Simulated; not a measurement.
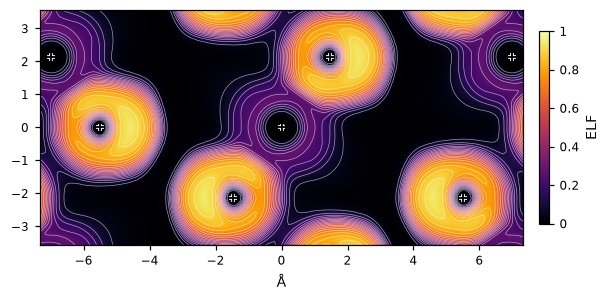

The electron localisation function on a plane through atoms (crosses mark nuclei in the plane).

The calculation used DFT PBE, scalar-relativistic, plane waves, PAW.

Candidates:
A. SnS2, a = 3.70 Å, b = 3.70 Å, c = 13.97 Å, α = 90.00°, β = 90.00°, γ = 120.00°. Space group P6₃mc; a structure from a database of computed crystals, not necessarily the ambient phase.
B. Zr3Si2, a = 7.10 Å, b = 7.10 Å, c = 3.71 Å, α = 90.00°, β = 90.00°, γ = 90.00°. Space group P4/mbm; a structure from a database of computed crystals, not necessarily the ambient phase.
C. Ir, a = 2.75 Å, b = 2.75 Å, c = 4.45 Å, α = 90.00°, β = 90.00°, γ = 120.00°. Space group P6₃/mmc; a generated structure, not necessarily the stable one; computed without spin polarisation.

Q: Which candidate gave the map?

A: Candidate A: SnS2 on the (110) plane of the conventional cell, which holds Sn and S. Sn–S (2.60 Å): the ELF peaks at about 0.85 in the valence shell of S, 0.8 Å from its nucleus, and is about 0.55 at the midpoint.

Wall time of the runs: PBE cell relaxation (2 runs, 2 to 6 atoms), 19 to 37 s each on one thread; PBE single point (10 atoms), 52 s on 2 threads. They ran on various AMD EPYC and Intel Xeon processors. The times give a sense of scale, and aren't a controlled comparison. The hosts were shared with other jobs. The program was a development build.
